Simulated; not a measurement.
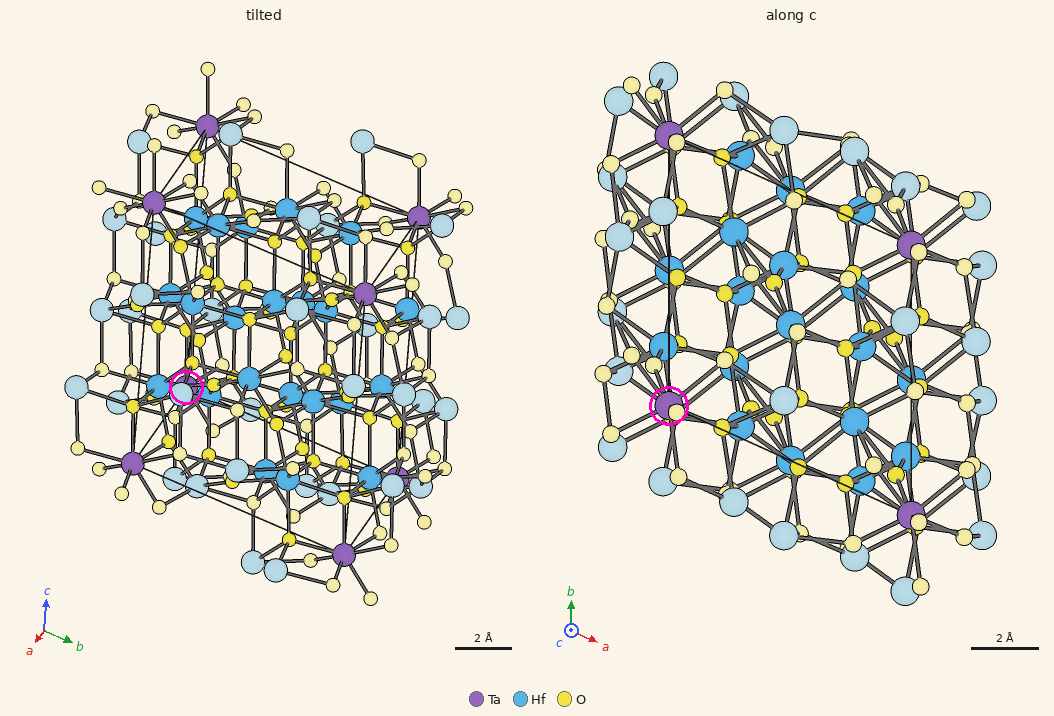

Ball-and-stick drawing of the structure, looking slightly off an axis and along the c axis. The parallelepiped is the cell (the run's own, in a reduced setting). The bonded neighbours beyond the faces are included, in fainter colours.

Size of the cell: a = 8.50 Å, b = 8.50 Å, c = 9.48 Å, α = 108.21°, β = 110.82°, γ = 104.79°.

The composition is Hf₁₅TaO₃₂.

### What is Hf bonded to?

Seven O at about 2.0 to 2.3 Å. Some metal-metal contacts may not be counted.

### What kind of network do the bonds form?

The bonds build a three-dimensional framework.

The model was built from a structure as deposited in the Crystallography Open Database, repeated into a supercell with a point defect put in. The atoms were relaxed in a fixed cell with DFT, PBE, plane-wave PAW, scalar-relativistic, frozen cores.

At this level of theory the cell isn't at rest (compressed, at 5 GPa), so its distances can differ from those at equilibrium, the more so the softer the solid.

Timing: the run behind this (48 atoms in its input) took 7.2 min (wall time) on 4 threads of Intel Xeon 6975P-C (Granite Rapids), with a peak memory of 6.5 GiB. The host was shared, and the program was a development build.
